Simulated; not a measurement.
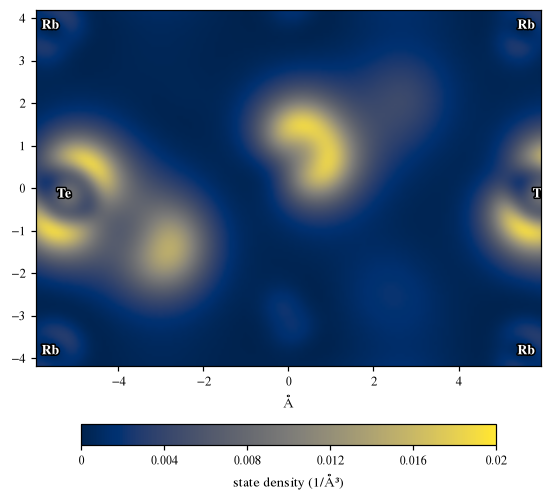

Figure. RbTe. Density of the Kohn–Sham states from −2.3 to −1.2 eV about the valence-band maximum (the middle third of the upper valence band), scaled to one electron a cell: a map on the (101̄) plane of the conventional cell.

Space group Pbam. Spin-orbit coupling, left out here, splits and shifts the levels of such heavy elements, by tenths of an eV up to several eV. The cell comes from a database of computed structures, not from a measurement.

These are results of DFT PBE, scalar-relativistic, plane waves, PAW, not measurements.

The plotted fields are those of the smooth pseudo-waves, so they aren't physical inside the PAW spheres.

```
CELL_PARAMETERS angstrom
5.88326 0.00000 0.00000
0.00000 11.19079 0.00000
0.00000 0.00000 4.89739
ATOMIC_POSITIONS crystal
Rb 0.67151 0.86596 0.50000
Rb 0.32849 0.13404 0.50000
Rb 0.17151 0.63404 0.50000
Rb 0.82849 0.36596 0.50000
Te 0.14027 0.89686 0.00000
Te 0.85973 0.10314 0.00000
Te 0.64027 0.60314 0.00000
Te 0.35973 0.39686 0.00000
```

> Which atoms and orbitals make up these states?

Projected on a minimal set of atomic orbitals (Löwdin), they are Te 5p (95 %). In space (atomic cells sized by Bader volumes) the density divides as Te about 90 % and Rb about 10 %.

Cost: of two timed runs behind this (inputs of 8 atoms), the shorter needed 48 s of wall time and the longer 56 s, on 2 threads of Arm Neoverse V1. Launch command: `dft run input.yaml --threads 2 --pin off --max-ram 4096MiB --backend cpu --events-out ev --progress --plain --runs-dir out`. The hosts were shared, so the times are rough. The program was a development build.
